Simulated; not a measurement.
The input:

```
crystal:
  lattice:
    - [3.746814, 0.0, 0.0]
    - [0.0, 3.746814, 0.0]
    - [0.0, 0.0, 2.28128]
  atoms:
    - { symbol: Be, position: [0.297408, 0.297408, 0.0] }
    - { symbol: Be, position: [0.702592, 0.702592, 0.0] }
    - { symbol: Be, position: [0.202592, 0.797408, 0.5] }
    - { symbol: Be, position: [0.797408, 0.202592, 0.5] }
kpoints:
  mp_grid: { grid: [9, 9, 14] }
  band_path:
    path:
      - [0.0, 0.0, 0.0]
      - [0.0, 0.5, 0.0]
      - [0.5, 0.5, 0.0]
      - [0.0, 0.0, 0.0]
      - [0.0, 0.0, 0.5]
      - [0.0, 0.5, 0.5]
      - [0.5, 0.5, 0.5]
      - [0.0, 0.0, 0.5]
      - [0.0, 0.5, 0.0]
    npoints: 8
scf:
  occupations: { method: fermi_dirac, width: 0.05 }
hamiltonian:
  xc: pbesol
  pseudopotentials: { kind: all_electron, datasets: crystal }
output:
  forces: true
  stress: true
  eigenvalues: true
  efg: { contact_densities: true }
```

Run as:
```bash
dft run input.yaml --threads 1 --pin off --max-ram 6144MiB --backend cpu --events-out ev --progress --plain --runs-dir out
```

What does the calculation give for the electronic structure? The path is Γ–X–M–Γ–Z–R–A–Z–X.

A metal: 3 bands cross the Fermi level along this path. Bands cross the Fermi level on Γ–X, M–Γ, Γ–Z, Z–R, A–Z and Z–X, and not on X–M and R–A. At A the nearest levels lie 3.42 eV below and 1.80 eV above the Fermi level.

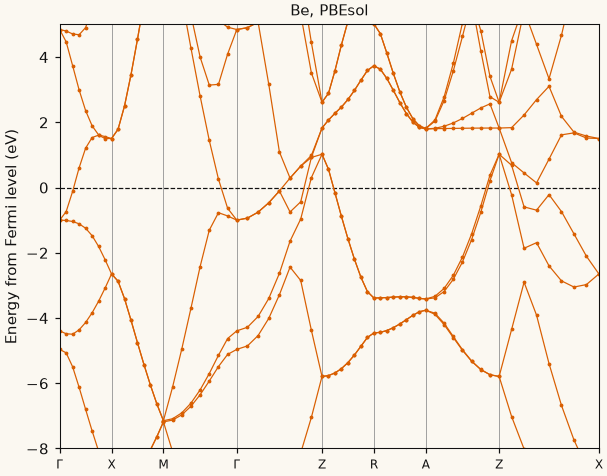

Band structure. Energies are counted from the Fermi level. The path runs straight from each named point to the next.

The run behind this (4 atoms in its input) took 6.5 s of wall time on one thread of Intel Xeon Platinum 8488C (Sapphire Rapids), with a peak memory of 0.37 GiB. The host was shared, so the time is rough. The program was a development build.
